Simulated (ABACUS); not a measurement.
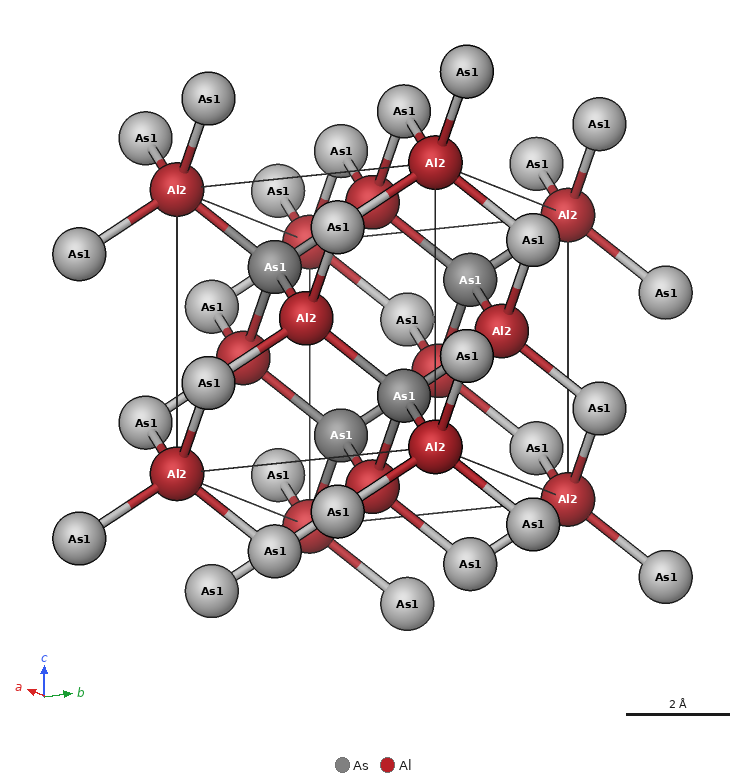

The structure as given in the input (ball-and-stick view of the cell 4 times as large as that of the calculation, set on its symmetry axes, seen at an oblique angle; neighbours outside the cell are drawn fainter; atoms are numbered from 1 in the order of the input).

**Run report: AlAs, band-structure run**

System: AlAs (2 atoms in the cell).
Method: Kohn-Sham DFT of a periodic cell, r2SCAN, SG15 ONCV 1.2 PBE, no spin polarisation (ABACUS 3.10.1).

The structure derives from an entry of the Crystallography Open Database. It belongs to a series of runs on one base structure; here: bands on the converged density.

**What the program printed**
```
ABACUS v3.10.1

               Atomic-orbital Based Ab-initio Computation at UStc

 ------------------------------------------------------------------------------------

 READING GENERAL INFORMATION
                           global_out_dir = OUT.AlAs/
                           global_in_card = INPUT
                               pseudo_dir = ./
                              orbital_dir =
                                    DSIZE = 4
                                    GSIZE = 1

 READING UNITCELL INFORMATION
                                    ntype = 2
                  lattice constant (Bohr) = 1.88973
              lattice constant (Angstrom) = 1

 READING ATOM TYPE 1
                               atom label = As
                      L=0, number of zeta = 1
                      L=1, number of zeta = 1
                      L=2, number of zeta = 1
             number of atom for this type = 1

 READING ATOM TYPE 2
                               atom label = Al
                      L=0, number of zeta = 1
                      L=1, number of zeta = 1
                      L=2, number of zeta = 1
             number of atom for this type = 1

                        TOTAL ATOM NUMBER = 2
DIRECT COORDINATES
    atom                   x                   y                   z     mag                  vx                  vy                  vz
taud_As1            0.7500000000        0.7500000000        0.7500000000  0.0000        0.0000000000        0.0000000000        0.0000000000
taud_Al1            0.0000000000        0.0000000000        0.0000000000  0.0000        0.0000000000        0.0000000000        0.0000000000

                          Volume (Bohr^3) = 306.034
                             Volume (A^3) = 45.3495

 Lattice vectors: (Cartesian coordinate: in unit of a_0)
                   +0             +2.8304             +2.8304
              +2.8304                  +0             +2.8304
              +2.8304             +2.8304                  +0
 Reciprocal vectors: (Cartesian coordinate: in unit of 2 pi/a_0)
            -0.176653           +0.176653           +0.176653
            +0.176653           -0.176653           +0.176653
            +0.176653           +0.176653           -0.176653
 The esolver type has been set to : ksdft_pw

                PAO radial cut off (Bohr) = 10

 Read in pseudopotential file is As_ONCV_PBE-1.2.upf
                     pseudopotential type = NC
          exchange-correlation functional = PBE
                 nonlocal core correction = 0
                        valence electrons = 5
                                     lmax = 2
                           number of zeta = 0
                     number of projectors = 6
                           L of projector = 0
                           L of projector = 0
                           L of projector = 1
                           L of projector = 1
                           L of projector = 2
                           L of projector = 2
 XC functional updated to : MGGA_X_R2SCAN+MGGA_C_R2SCAN
          exchange-correlation functional = MGGA_X_R2SCAN+MGGA_C_R2SCAN
                PAO radial cut off (Bohr) = 10

 Read in pseudopotential file is Al_ONCV_PBE-1.2.upf
                     pseudopotential type = NC
          exchange-correlation functional = PBE
                 nonlocal core correction = 0
                        valence electrons = 11
                                     lmax = 1
                           number of zeta = 0
                     number of projectors = 4
                           L of projector = 0
                           L of projector = 0
                           L of projector = 1
                           L of projector = 1
 XC functional updated to : MGGA_X_R2SCAN+MGGA_C_R2SCAN
          exchange-correlation functional = MGGA_X_R2SCAN+MGGA_C_R2SCAN
     initial pseudo atomic orbital number = 0

 SETUP THE ELECTRONS NUMBER
            electron number of element As = 5
      total electron number of element As = 5
            electron number of element Al = 11
      total electron number of element Al = 11
            AUTOSET number of electrons:  = 16
                           occupied bands = 8
                                   NBANDS = 18
                                   NLOCAL = 18

%%%%%%%%%%%%%%%%%%%%%%%%%%%%%%%%%%%%%%%%%%%%%%%%%%%%%%%%%%%%%%%%%%%%%%%%%%%%%%%%%%%%%%%%%%%%%%%%%%%%%%%%%%
 Warning: the number of valence electrons in pseudopotential > 3 for Al: [Ne] 3s2 3p1
 Pseudopotentials with additional electrons can yield (more) accurate outcomes, but may be less efficient.
 If you're confident that your chosen pseudopotential is appropriate, you can safely ignore this warning.
%%%%%%%%%%%%%%%%%%%%%%%%%%%%%%%%%%%%%%%%%%%%%%%%%%%%%%%%%%%%%%%%%%%%%%%%%%%%%%%%%%%%%%%%%%%%%%%%%%%%%%%%%%

 SETUP THE PLANE WAVE BASIS
 energy cutoff for charge/potential (unit:Ry) = 388
            fft grid for charge/potential = [ 48, 48, 48 ]
                        fft grid division = [ 1, 1, 1 ]
        big fft grid for charge/potential = [ 48, 48, 48 ]
                                     nbxx = 110592
                                     nrxx = 110592

 SETUP PLANE WAVES FOR CHARGE/POTENTIAL
                    number of plane waves = 39597
                         number of sticks = 1531

 PARALLEL PW FOR CHARGE/POTENTIAL
     PROC   COLUMNS(POT)             PW
        1           1531          39597
 --------------- sum -------------------
        1           1531          39597
                            number of |g| = 378
                                  max |g| = 35.0761
                                  min |g| = 0

----------- Double Check Mixing Parameters Begin ------------
mixing_type: broyden
mixing_beta: 0.7
mixing_gg0: 1
mixing_gg0_min: 0.1
mixing_ndim: 8
----------- Double Check Mixing Parameters End ------------

 SETUP K-POINTS
                                    nspin = 1
                                   nkstot = 102
K-POINTS DIRECT COORDINATES
 KPOINTS    DIRECT_X    DIRECT_Y    DIRECT_Z  WEIGHT
       1  0.00000000  0.00000000  0.00000000  1.0000
       2  0.05000000  0.00000000  0.05000000  1.0000
       3  0.10000000  0.00000000  0.10000000  1.0000
       4  0.15000000  0.00000000  0.15000000  1.0000
       5  0.20000000  0.00000000  0.20000000  1.0000
       6  0.25000000  0.00000000  0.25000000  1.0000
       7  0.30000000  0.00000000  0.30000000  1.0000
       8  0.35000000  0.00000000  0.35000000  1.0000
       9  0.40000000  0.00000000  0.40000000  1.0000
      10  0.45000000  0.00000000  0.45000000  1.0000
      11  0.50000000  0.00000000  0.50000000  1.0000
      12  0.50000000  0.02500000  0.52500000  1.0000
      13  0.50000000  0.05000000  0.55000000  1.0000
      14  0.50000000  0.07500000  0.57500000  1.0000
      15  0.50000000  0.10000000  0.60000000  1.0000
      16  0.50000000  0.12500000  0.62500000  1.0000
      17  0.50000000  0.15000000  0.65000000  1.0000
      18  0.50000000  0.17500000  0.67500000  1.0000
      19  0.50000000  0.20000000  0.70000000  1.0000
      20  0.50000000  0.22500000  0.72500000  1.0000
      21  0.50000000  0.25000000  0.75000000  1.0000
      22  0.48750000  0.26250000  0.75000000  1.0000
      23  0.47500000  0.27500000  0.75000000  1.0000
      24  0.46250000  0.28750000  0.75000000  1.0000
      25  0.45000000  0.30000000  0.75000000  1.0000
      26  0.43750000  0.31250000  0.75000000  1.0000
      27  0.42500000  0.32500000  0.75000000  1.0000
      28  0.41250000  0.33750000  0.75000000  1.0000
      29  0.40000000  0.35000000  0.75000000  1.0000
      30  0.38750000  0.36250000  0.75000000  1.0000
[... 72 further k points ...]

           k-point number in this process = 26
       minimum distributed K point number = 25

[... K-POINTS CARTESIAN COORDINATES: 26 rows ...]

[... K-POINTS DIRECT COORDINATES: 26 rows ...]

 SETUP PLANE WAVES FOR WAVE FUNCTIONS
     energy cutoff for wavefunc (unit:Ry) = 97
              fft grid for wave functions = [ 48, 48, 48 ]
                    number of plane waves = 5961
                         number of sticks = 433

 PARALLEL PW FOR WAVE FUNCTIONS
     PROC   COLUMNS(POT)             PW
        1            433           5961
 --------------- sum -------------------
        1            433           5961

 SETUP NONLOCAL PSEUDOPOTENTIALS IN PLANE WAVE BASIS
 As non-local projectors:
 projector 1 L=0
 projector 2 L=0
 projector 3 L=1
 projector 4 L=1
 projector 5 L=2
 projector 6 L=2
 Al non-local projectors:
 projector 1 L=0
 projector 2 L=0
 projector 3 L=1
 projector 4 L=1
      TOTAL NUMBER OF NONLOCAL PROJECTORS = 26

 Init Non-Local PseudoPotential table :
 Init Non-Local-Pseudopotential done.

                                     npwx = 4960

 -------------------------------------------
 NONSELF-CONSISTENT
 -------------------------------------------
                                 init_chg = file
 try to read charge from file
 Read in the charge density: OUT.AlAs//AlAs-CHARGE-DENSITY.restart
 try to read kinetic energy density from file
 Read in the kinetic energy density: OUT.AlAs//AlAs-TAU-DENSITY.restart

 PW ALGORITHM --------------- ION=   1  ELEC=   1--------------------------------

 k(1/102) Iter steps (avg)=13 threshold=1e-07
 k(2/102) Iter steps (avg)=12 threshold=1e-07
 k(3/102) Iter steps (avg)=12 threshold=1e-07
 k(4/102) Iter steps (avg)=11 threshold=1e-07
 k(5/102) Iter steps (avg)=12 threshold=1e-07
 k(6/102) Iter steps (avg)=12 threshold=1e-07
 k(7/102) Iter steps (avg)=15 threshold=1e-07
 k(8/102) Iter steps (avg)=17 threshold=1e-07
 k(9/102) Iter steps (avg)=17 threshold=1e-07
 k(10/102) Iter steps (avg)=14 threshold=1e-07

 k(11/102) Iter steps (avg)=13 threshold=1e-07
 k(12/102) Iter steps (avg)=14 threshold=1e-07
 k(13/102) Iter steps (avg)=14 threshold=1e-07
 k(14/102) Iter steps (avg)=15 threshold=1e-07
 k(15/102) Iter steps (avg)=17 threshold=1e-07
 k(16/102) Iter steps (avg)=19 threshold=1e-07
 k(17/102) Iter steps (avg)=22 threshold=1e-07
 k(18/102) Iter steps (avg)=20 threshold=1e-07
 k(19/102) Iter steps (avg)=20 threshold=1e-07
 k(20/102) Iter steps (avg)=18 threshold=1e-07
 k(21/102) Iter steps (avg)=19 threshold=1e-07
 k(22/102) Iter steps (avg)=20 threshold=1e-07
 k(23/102) Iter steps (avg)=19 threshold=1e-07
 k(24/102) Iter steps (avg)=19 threshold=1e-07
 k(25/102) Iter steps (avg)=19 threshold=1e-07
 k(26/102) Iter steps (avg)=18 threshold=1e-07
[... levels at 26 k points of this process ...]

 Density error is 0.00000000000
                          Error Threshold = 1.00000000000e-07
----------------------------------------------------------
     Energy           Rydberg                 eV
----------------------------------------------------------
 E_KohnSham     -151.2625641097      -2058.0327659826
 E_KS(sigma->0) -151.2625641094      -2058.0327659779
 E_Harris       -151.2625641097      -2058.0327659826
 E_band         -40.6936526990       -553.6655491389
 E_one_elec     -108.1149306297      -1470.9790954387
 E_Hartree      46.6098300015        634.1592708311
 E_xc           -18.9359988445       -257.6374816062
 E_Ewald        -70.8214646363       -963.5754597595
 E_entropy(-TS) -0.0000000007        -0.0000000093
 E_descf        0.0000000000         0.0000000000
 E_exx          0.0000000000         0.0000000000
 E_Fermi        0.4947123259         6.7309065029
----------------------------------------------------------

 charge density convergence is achieved
 final etot is -2058.0327660 eV
 EFERMI = 6.7309065029 eV

 STATE ENERGY(eV) AND OCCUPATIONS    NSPIN == 1
 1/26 kpoint (Cartesian) = 0.0000 0.0000 0.0000 (4957 pws)
       1       -100.688      0.0196078
       2       -60.0235      0.0196078
       3       -60.0235      0.0196078
       4       -60.0235      0.0196078
       5       -6.56435      0.0196078
       6        5.86241      0.0196078
       7        5.86241      0.0196078
       8        5.86241      0.0196078
       9        8.38177    8.97878e-17
      10        10.5758    7.87394e-36
      11        10.5758    7.87394e-36
      12        10.5758    7.87394e-36
      13        15.3650    1.98556e-77
      14        15.3650    1.98556e-77
      15        15.5536    4.56550e-79
      16        18.0881        0.00000
      17        18.0881        0.00000
      18        18.0881        0.00000

 2/26 kpoint (Cartesian) = 0.0000 0.017665 0.0000 (4945 pws)
       1       -100.688      0.0196078
       2       -60.0235      0.0196078
       3       -60.0235      0.0196078
       4       -60.0235      0.0196078
       5       -6.52975      0.0196078
       6        5.54857      0.0196078
       7        5.76614      0.0196078
       8        5.76614      0.0196078
       9        8.71525    1.13939e-19
      10        10.4481    1.01240e-34
      11        10.7267    3.84924e-37
      12        10.7267    3.84924e-37
      13        14.9391    9.93471e-74
      14        15.4121    7.72929e-78
      15        15.7567    7.85463e-81
      16        18.1676        0.00000
      17        18.1676        0.00000
      18        18.3639        0.00000

 3/26 kpoint (Cartesian) = 0.0000 0.035331 0.0000 (4945 pws)
       1       -100.688      0.0196078
       2       -60.0235      0.0196078
       3       -60.0235      0.0196078
       4       -60.0235      0.0196078
       5       -6.42691      0.0196078
       6        4.87781      0.0196078
       7        5.51333      0.0196078
       8        5.51333      0.0196078
       9        9.41686    9.17302e-26
      10        10.1196    7.22035e-32
      11        11.1421    9.48586e-41
      12        11.1421    9.48585e-41
      13        14.1010    1.89238e-66
      14        15.5536    4.56173e-79
      15        16.3147    1.11775e-85
      16        18.4064        0.00000
      17        18.4064        0.00000
      18        18.8478        0.00000

 4/26 kpoint (Cartesian) = 0.0000 0.052996 0.0000 (4933 pws)
       1       -100.688      0.0196078
       2       -60.0236      0.0196078
       3       -60.0235      0.0196078
       4       -60.0235      0.0196078
       5       -6.25883      0.0196078
       6        4.11304      0.0196078
       7        5.17642      0.0196078
       8        5.17642      0.0196078
       9        9.68668    4.15784e-28
      10        10.1002    1.06363e-31
      11        11.7460    5.39630e-46
      12        11.7460    5.39630e-46
      13        13.3832    3.24351e-60
      14        15.7894    4.08708e-81
      15        17.1181        0.00000
      16        18.8043        0.00000
      17        18.8043        0.00000
      18        19.3354        0.00000

 5/26 kpoint (Cartesian) = 0.0000 0.070661 0.0000 (4933 pws)
       1       -100.688      0.0196078
       2       -60.0236      0.0196078
       3       -60.0235      0.0196078
       4       -60.0235      0.0196078
       5       -6.03110      0.0196078
       6        3.34143      0.0196078
       7        4.81728      0.0196078
       8        4.81728      0.0196078
       9        9.23254    3.66055e-24
      10        10.3404    8.73327e-34
      11        12.4713    2.70627e-52
      12        12.4713    2.70627e-52
      13        13.2596    3.84426e-59
      14        16.1193    5.57398e-84
      15        18.0732        0.00000
      16        19.3576        0.00000
      17        19.3576        0.00000
      18        19.8688        0.00000

 6/26 kpoint (Cartesian) = 0.0000 0.088327 0.0000 (4953 pws)
       1       -100.688      0.0196078
       2       -60.0237      0.0196078
       3       -60.0236      0.0196078
       4       -60.0236      0.0196078
       5       -5.75300      0.0196078
       6        2.59508      0.0196078
       7        4.47598      0.0196078
       8        4.47598      0.0196078
       9        8.79412    2.35262e-20
      10        10.0122    6.19014e-31
      11        13.2725    2.97246e-59
      12        13.2725    2.97246e-59
      13        13.8833    1.47061e-64
      14        16.5430    1.16292e-87
      15        19.0953        0.00000
      16        20.0477        0.00000
      17        20.0477        0.00000
      18        20.5071        0.00000

[... levels at 20 further k points ...]

 --------------------------------------------
 !FINAL_ETOT_IS -2058.032765982560 eV
 --------------------------------------------

 Output bands in file: OUT.AlAs/BANDS_1.dat
```

**Standard output**
```
ABACUS v3.10.1

               Atomic-orbital Based Ab-initio Computation at UStc

 dft_functional readin is: MGGA_X_R2SCAN+MGGA_C_R2SCAN
 dft_functional in pseudopot file is: PBE
 Please make sure this is what you need
 dft_functional readin is: MGGA_X_R2SCAN+MGGA_C_R2SCAN
 dft_functional in pseudopot file is: PBE
 Please make sure this is what you need

%%%%%%%%%%%%%%%%%%%%%%%%%%%%%%%%%%%%%%%%%%%%%%%%%%%%%%%%%%%%%%%%%%%%%%%%%%%%%%%%%%%%%%%%%%%%%%%%%%%%%%%%%
 Warning: the number of valence electrons in pseudopotential > 3 for Al: [Ne] 3s2 3p1
 Pseudopotentials with additional electrons can yield (more) accurate outcomes, but may be less efficient.
 If you're confident that your chosen pseudopotential is appropriate, you can safely ignore this warning.
%%%%%%%%%%%%%%%%%%%%%%%%%%%%%%%%%%%%%%%%%%%%%%%%%%%%%%%%%%%%%%%%%%%%%%%%%%%%%%%%%%%%%%%%%%%%%%%%%%%%%%%%%

 UNIFORM GRID DIM        : 48 * 48 * 48
 UNIFORM GRID DIM(BIG)   : 48 * 48 * 48
func,idMGGA_X_R2SCAN 497
func,idMGGA_C_R2SCAN 498
 ---------------------------------------------------------
 ---------------------------------------------------------
 SPIN    KPOINTS         PROCESSORS  THREADS
 1       102             4           4
 ---------------------------------------------------------
 Use plane wave basis
 ---------------------------------------------------------
 ELEMENT NATOM       XC
 As      1
 Al      1
 ---------------------------------------------------------
 Initial plane wave basis and FFT box
 ---------------------------------------------------------
 -------------------------------------------
 NONSELF-CONSISTENT :
 -------------------------------------------
 START CHARGE      : file
 ITER       ETOT/eV          EDIFF/eV         DRHO         DKIN     TIME/s
 DA1     -2.05803277e+03   0.00000000e+00   0.0000e+00   0.0000e+00  41.36
```

This output came from the following input.

**Input file**
```
INPUT_PARAMETERS
suffix              AlAs
calculation         nscf
basis_type          pw
pseudo_dir          ./
symmetry            -1
dft_functional      MGGA_X_R2SCAN+MGGA_C_R2SCAN
ecutwfc             97.0
pseudo_rcut         10
nspin               1
nbands              18
ks_solver           dav
smearing_method     fd
smearing_sigma      0.00367493
scf_thr             1e-08
scf_nmax            100
mixing_type         broyden
mixing_beta         0.7
mixing_tau          1
init_chg            file
pw_diag_thr         1e-07
out_band            1
kpar                4
```

**File STRU**
```
ATOMIC_SPECIES
As 74.9216 As_ONCV_PBE-1.2.upf
Al 26.9815 Al_ONCV_PBE-1.2.upf

LATTICE_CONSTANT
1.8897261246

LATTICE_VECTORS
0.0000000000 2.8304000000 2.8304000000
2.8304000000 0.0000000000 2.8304000000
2.8304000000 2.8304000000 0.0000000000

ATOMIC_POSITIONS
Direct

As
0.0
1
0.7500000000 0.7500000000 0.7500000000 1 1 1

Al
0.0
1
0.0000000000 0.0000000000 0.0000000000 1 1 1
```

**File KPT**
```
K_POINTS
12
Line
0.00000000 0.00000000 0.00000000 10 // G
0.50000000 0.00000000 0.50000000 10 // X
0.50000000 0.25000000 0.75000000 10 // W
0.37500000 0.37500000 0.75000000 10 // K
0.00000000 0.00000000 0.00000000 10 // G
0.50000000 0.50000000 0.50000000 10 // L
0.62500000 0.25000000 0.62500000 10 // U
0.50000000 0.25000000 0.75000000 10 // W
0.50000000 0.50000000 0.50000000 10 // L
0.37500000 0.37500000 0.75000000 1 // K
0.62500000 0.25000000 0.62500000 10 // U
0.50000000 0.00000000 0.50000000 1 // X
```

Run as:
```bash
OMP_NUM_THREADS=1 mpirun -np 4 abacus > log
```

**Summary**

| quantity | value |
| --- | --- |
| outcome | converged |
| space group (tolerance 0.01 Å) | F-43m (216) |
| electrons treated | 16 |
| Fermi energy of the self-consistent step | 6.805 eV |
| gap on the band path | 1.69 eV |
| hardware | 4 threads of Intel Xeon (Sapphire Rapids), 16 GiB of memory available, shared host |
| wall time | 42 s (CPU time 2.8 min) |
| peak memory | 0.52 GiB |
